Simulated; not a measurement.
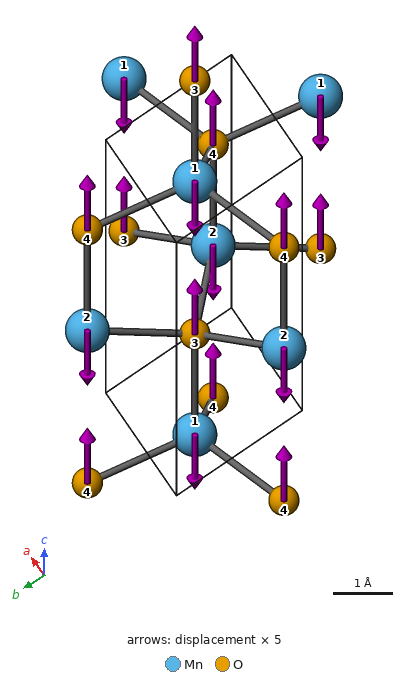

A relaxation of a crystal of MnO (set up in P6_3mc). The starting structure is drawn; purple arrows show the displacements (the part carried along by the change of the cell is left out), magnified 5 times.

A ball-and-stick model of the cell of the calculation, seen from a free direction.

Case: volume × 0.94, shape and atoms relaxed.

The calculation used DFT r2SCAN, scalar-relativistic, plane waves, PAW. (plane-wave cutoff 500 eV; k-point mesh 12 × 12 × 8; occupations gaussian; smearing width 0.1 eV; collinear spin; cell relaxed at fixed volume; force threshold 0.01 eV/Å; at most 30 steps)

What happened in the run?

Over 6 accepted moves (7 points after the start) the energy falls by 0.104 eV per cell of the calculation. Largest force component: 0.016 eV/Å at the start, 0.00021 eV/Å at the end. The pressure goes from 8.63 to 1.09 GPa. At 1 point the geometry stayed and the basis and grid were re-selected for the new cell (energy shift of 1.7 meV per cell of the calculation at most each time). The largest moves relative to the cell, 0.23 Å, are those of Mn1, Mn2, O3 and O4. Mn1 goes along −c. Largest moves by element: Mn 0.23 Å, O 0.23 Å. The drawn cell changes at constant volume: a = b 3.377 → 3.643 Å (+7.9 %), c 5.150 → 4.427 Å (−14.0 %). Some distances before and after: Mn1–O3 3.100 → 2.214 Å, Mn1–O3 (another image) 2.050 → 2.214 Å, Mn1–O4 2.019 → 2.103 Å. New near contacts form, among them: Mn1–O3 (3.10 → 2.21 Å), Mn2–O4 (3.10 → 2.21 Å). Bond angles that change, for instance: O3–Mn1–O4 105.1° → 90.0°, Mn1–O4–Mn2 105.1° → 90.0°, Mn1–O4–Mn1 113.5° → 120.0°. The space group (tolerance 0.01 Å) goes from P6_3mc (No. 186) to P6_3/mmc (No. 194). The run may lie on a higher electronic state than the lowest, so the end point isn't shown to be the ground-state structure. The run took 3.8 min on 1 thread of AMD EPYC 9R45 96-Core Processor (Zen 5), on a shared host, peak memory 0.73 GiB.
